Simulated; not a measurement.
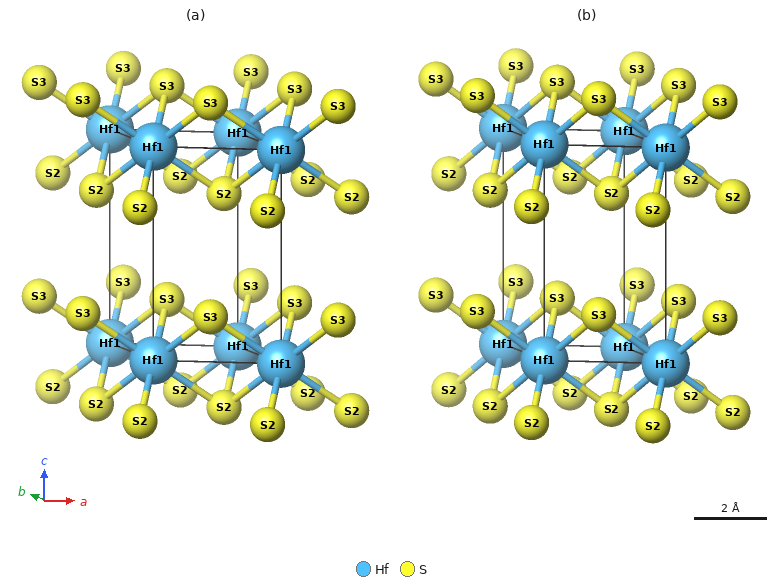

Left: a crystal of HfS$_{2}$ (set up in P-3m1) in its unrelaxed database cell. Right: the same structure after one change, at the same scale. The picture is a ball-and-stick view of the cell of the calculation, seen slightly off an axis.

All numbers below come from an electronic-structure code, DFT PBE, scalar-relativistic, plane waves, PAW. Set-up: plane-wave cutoff 420 eV; k-point mesh 9 × 9 × 6; occupations gaussian; smearing width 0.02 eV; no spin polarisation.

What distinguishes the right structure from the left one?

Answer. The cell is strained by +1.0 % along c and −5.0 % across it (volume −8.8 %) and the S atoms are displaced by 0.04 Å relative to the cell: S3 0.04 Å along +c. No relaxation follows.

And its effect?

Answer. Energy change: +80.4 meV per atom. The pressure goes from 1.9 to 10.6 GPa. The principal stresses (compression positive) are 6.0 GPa along c and 12.9 GPa across it. The largest forces, 0.65 eV/Å, act on S2 and S3; on S2 it points along −c. The forces point along the displacements, not back (cosine 1.00). The gap on the k-mesh: 1.21 eV before, 0.57 eV after. Some distances before and after: Hf–S 2.541 → 2.486 Å. The space group stays P-3m1 (No. 164).

Of two timed runs behind this (PBE single point; inputs of 3 atoms), the shorter took 6.8 s of wall time and the longer 7.7 s, on one thread (processor not recorded). The program was a development build.
